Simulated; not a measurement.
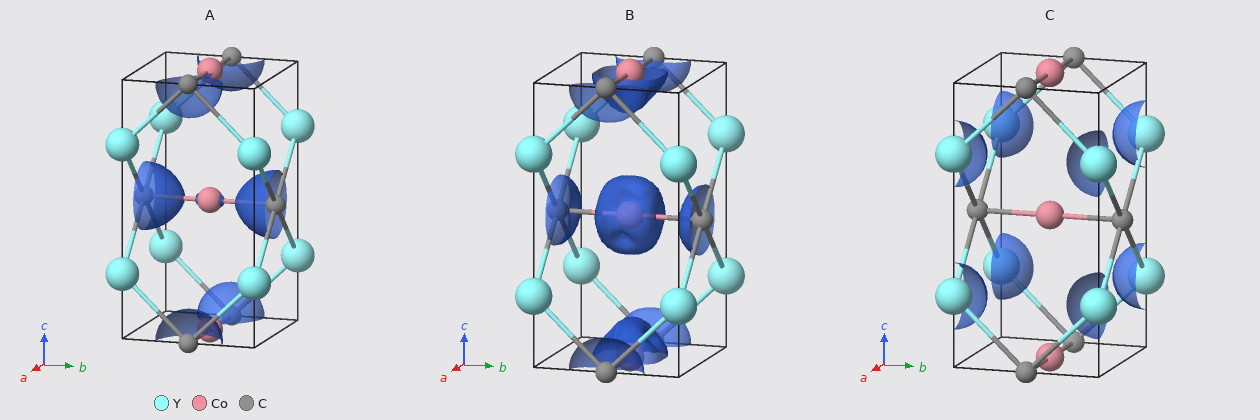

YCoC: densities of the states in three energy windows, as isosurfaces (each at a level of its own) in the conventional cell.

Space group P4_2/mmc; spin-polarised. Net moment 0.9 μB in the 6-atom cell of the calculation; other magnetic orders weren't tried. The cell comes from a database of computed structures, not from a measurement.

These are results of an electronic-structure code, DFT PBE, scalar-relativistic, plane waves, PAW, not measurements.

In a PAW calculation such maps are meaningful between the atoms, not at the nuclei.

```
CELL_PARAMETERS angstrom
3.62714 0.00000 0.00000
0.00000 3.62714 0.00000
0.00000 0.00000 6.91468
ATOMIC_POSITIONS crystal
Y 0.00000 0.00000 0.75000
Y 0.00000 0.00000 0.25000
Co 0.50000 0.50000 0.00000
Co 0.50000 0.50000 0.50000
C 0.50000 0.00000 0.50000
C 0.00000 0.50000 0.00000
```

**The windows, about the Fermi level, are −22.2 to −21.5 eV, −11.4 to −9.3 eV and 0.0 to +1.2 eV. Which panel shows which?**

Panel A: −11.4 to −9.3 eV, a separate group of bands, mainly C 2s (60 %), Y 4d (10 %) and Co 4s (10 %).
Panel B: 0.0 to +1.2 eV, the empty states just over the Fermi level, mainly Co 3d (55 %), Y 4d (25 %) and C 2p (20 %).
Panel C: −22.2 to −21.5 eV, a separate group of bands (semicore or deep states), mainly Y 4p (over 95 %).
The characters are Löwdin shares on a minimal set of atomic orbitals.

Of two timed runs behind this (inputs of 6 atoms), the shorter needed 44 s of wall time and the longer 2.8 min, on 2 threads of Intel Xeon at 2.5 GHz (Skylake/Cascade Lake). Launch command: `dft run input.yaml --threads 2 --pin off --max-ram 4096MiB --backend cpu --events-out ev --progress --plain --runs-dir out`. The hosts were shared, and the program was a development build.
